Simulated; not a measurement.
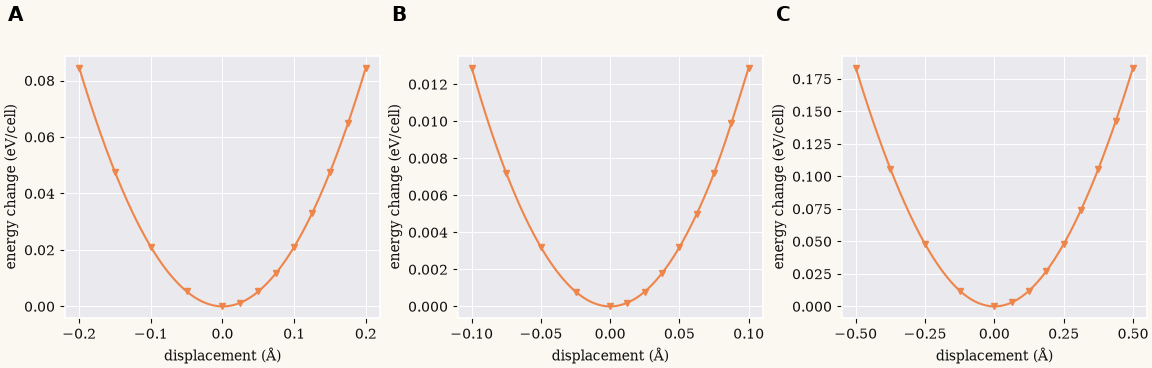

Each panel shows the energy change against displacement for one of these solids: BePd, Pm-3m (No. 221), 11.1 Å³/atom, moved element Pd, direction [1.0, 0.0, 0.0]; LiPb, Pm-3m (No. 221), 21.8 Å³/atom, moved element Pb, direction [1.0, 0.0, 0.0]; YAu, Pm-3m (No. 221), 22.5 Å³/atom, moved element Au, direction [-0.57735, -0.57735, -0.57735].

Calculation: all atoms of one element of a crystal moved along a line, all else fixed, by plane-wave density functional theory with PAW datasets, free energies less that of the undisturbed cell, pressure positive in compression; scalar-relativistic. Level: r2SCAN, no spin polarisation.

> Match the panels to the solids.

A is BePd (energy change from 0.0000 eV/cell to 0.0846 eV/cell); B is YAu (energy change from 0.0000 eV/cell to 0.0129 eV/cell); C is LiPb (energy change from 0.0000 eV/cell to 0.1837 eV/cell).

For BePd, limits of the calculation: reference crystal is not relaxed.

For LiPb, limits of the calculation: reference crystal is not relaxed.

For YAu, limits of the calculation: reference crystal is not relaxed.

Time and hardware: 27 of the runs behind this (r2SCAN single point; inputs of 2 atoms) took 7.8 to 54 s of wall time each (median 37 s), on one thread of Arm Neoverse V1 or Arm Neoverse V2. The hosts were shared, and the program was a development build.
